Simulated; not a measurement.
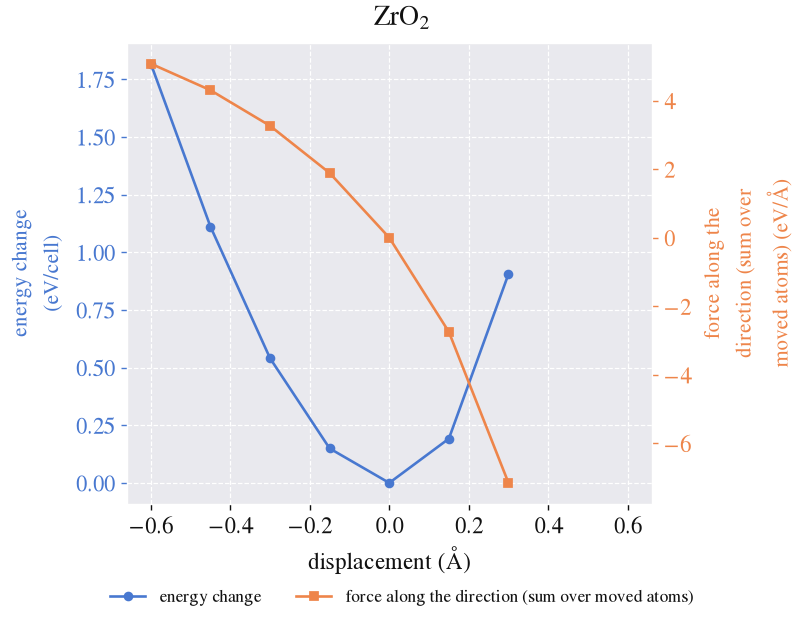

Plotted: energy change and force along the direction (sum over moved atoms) against displacement for ZrO₂, space group P4_2/nmc (No. 137).

The given structure:
```yaml
crystal:
  lattice:
    - [3.62107, 0.00000, 0.00000]
    - [0.00000, 3.62107, 0.00000]
    - [0.00000, 0.00000, 5.28246]
  atoms:
    - { symbol: Zr, position: [0.00000, 0.00000, 0.00000] }
    - { symbol: Zr, position: [0.50000, 0.50000, 0.50000] }
    - { symbol: O, position: [0.00000, 0.50000, 0.19279] }
    - { symbol: O, position: [0.00000, 0.50000, 0.69279] }
    - { symbol: O, position: [0.50000, 0.00000, 0.30721] }
    - { symbol: O, position: [0.50000, 0.00000, 0.80721] }
```

How it was computed, with an electronic-structure code: one atom of a crystal moved along a line, all else fixed, by plane-wave density functional theory with PAW datasets, free energies less that of the undisturbed cell; scalar-relativistic. Level: PBE, no spin polarisation.

| setting | value |
| --- | --- |
| wave cutoff | 420 eV |
| k mesh | 6×6×4 |
| occupations | Gaussian |
| smearing width | 0.05 eV |
| k shift | (0, 0, 0) (mesh steps) |
| start | relaxed |
| moved atom | 3 |
| direction | (0, −0.8716, −0.4903) (Cartesian unit vector) |

The points at displacement 0.450 Å, 0.525 Å and 0.600 Å are left out of the plot. What values does the calculation give there?

```
displacement (Å)  energy change (eV/cell)  force along the direction (sum over moved atoms) (eV/Å)
           0.450                     2.50                                                    -14.9
           0.525                     3.84                                                    -21.0
           0.600                     5.71                                                    -29.4
```

Note: atoms far too close at some points of the scan.

Cost: 10 of the runs behind this (PBE single point; inputs of 6 atoms) needed 1.1 to 15 s of wall time each (median 9.7 s), on 1 to 2 threads of Arm Neoverse V1 or Intel Xeon Platinum 8488C (Sapphire Rapids). Launch command of the longest: `dft run input.yaml --threads 1 --pin off --max-ram 2560MiB --backend cpu --events-out ev --progress --plain --runs-dir out`. The hosts were shared with other jobs. The program was a development build.
